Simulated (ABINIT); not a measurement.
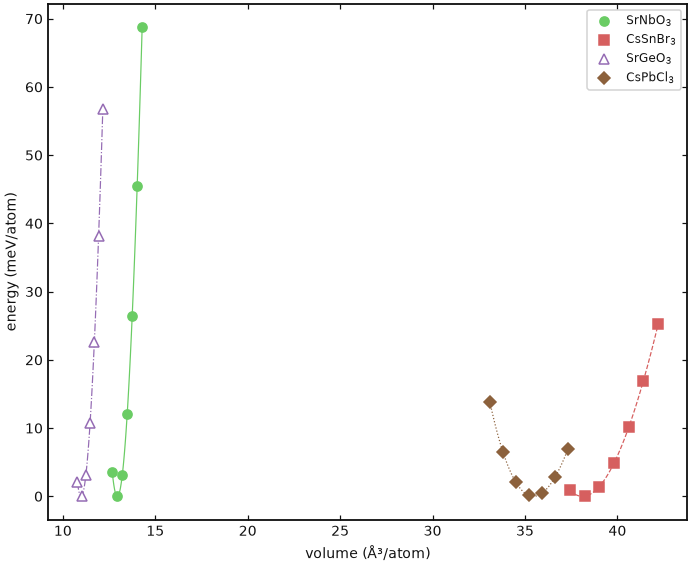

The figure shows the energy against volume, with one curve for each compound, for CsPbCl₃, CsSnBr₃, SrGeO₃ and SrNbO₃ (all in space group Pm-3m (No. 221)).

Calculation (ABINIT 10.8.3): plane-wave DFT, no spin polarisation; energies at scaled volumes of the given cell, shape and fractions fixed, counted from the fit's minimum, third-order Birch-Murnaghan fit. Level: PBEsol.

- occupations: Fermi–Dirac
- smearing width: 0.05 eV
- potentials: PseudoDojo NC SR PBEsol v0.4.1 standard

Settings that differ: SrNbO3: wave cutoff 1140 eV, k mesh 7×7×7; CsSnBr3: wave cutoff 980 eV, k mesh 5×5×5; SrGeO3: wave cutoff 1140 eV, k mesh 7×7×7; CsPbCl3: wave cutoff 789 eV, k mesh 5×5×5.

**Order the curves by fitted equilibrium volume, smallest first.**

SrGeO₃ 10.988, SrNbO₃ 12.947, CsPbCl₃ 35.456, CsSnBr₃ 38.114 Å³/atom.

Keep in mind: pressures at fixed basis lie under the slope of the energies; spin-orbit coupling left out, heavy elements (CsPbCl3).

The computed values:

SrNbO₃:
```json
{"volume (Å³/atom)": "12.67", "energy (meV/atom)": "3.59"}
{"volume (Å³/atom)": "12.94", "energy (meV/atom)": "0.00"}
{"volume (Å³/atom)": "13.21", "energy (meV/atom)": "3.07"}
{"volume (Å³/atom)": "13.48", "energy (meV/atom)": "12.07"}
{"volume (Å³/atom)": "13.75", "energy (meV/atom)": "26.38"}
{"volume (Å³/atom)": "14.02", "energy (meV/atom)": "45.43"}
{"volume (Å³/atom)": "14.29", "energy (meV/atom)": "68.72"}
```

CsSnBr₃:
```json
{"volume (Å³/atom)": "37.43", "energy (meV/atom)": "0.90"}
{"volume (Å³/atom)": "38.22", "energy (meV/atom)": "0.02"}
{"volume (Å³/atom)": "39.02", "energy (meV/atom)": "1.43"}
{"volume (Å³/atom)": "39.81", "energy (meV/atom)": "4.87"}
{"volume (Å³/atom)": "40.61", "energy (meV/atom)": "10.11"}
{"volume (Å³/atom)": "41.41", "energy (meV/atom)": "16.96"}
{"volume (Å³/atom)": "42.20", "energy (meV/atom)": "25.23"}
```

SrGeO₃:
```json
{"volume (Å³/atom)": "10.79", "energy (meV/atom)": "2.10"}
{"volume (Å³/atom)": "11.02", "energy (meV/atom)": "0.04"}
{"volume (Å³/atom)": "11.24", "energy (meV/atom)": "3.14"}
{"volume (Å³/atom)": "11.47", "energy (meV/atom)": "10.81"}
{"volume (Å³/atom)": "11.70", "energy (meV/atom)": "22.63"}
{"volume (Å³/atom)": "11.93", "energy (meV/atom)": "38.12"}
{"volume (Å³/atom)": "12.16", "energy (meV/atom)": "56.84"}
```

CsPbCl₃:
```json
{"volume (Å³/atom)": "33.10", "energy (meV/atom)": "13.81"}
{"volume (Å³/atom)": "33.81", "energy (meV/atom)": "6.51"}
{"volume (Å³/atom)": "34.51", "energy (meV/atom)": "2.05"}
{"volume (Å³/atom)": "35.22", "energy (meV/atom)": "0.13"}
{"volume (Å³/atom)": "35.92", "energy (meV/atom)": "0.46"}
{"volume (Å³/atom)": "36.63", "energy (meV/atom)": "2.83"}
{"volume (Å³/atom)": "37.33", "energy (meV/atom)": "6.99"}
```

Run times: 4 timed runs behind this (PBEsol equation of state; inputs of 5 atoms) took 98 s to 13 min of wall time each, on 1 to 4 threads or MPI ranks of AMD EPYC 9R45 (Zen 5) or Arm Neoverse V1. Launch command of the longest: `abinit run.abi > log 2>&1`. The hosts were shared, so the times are rough.
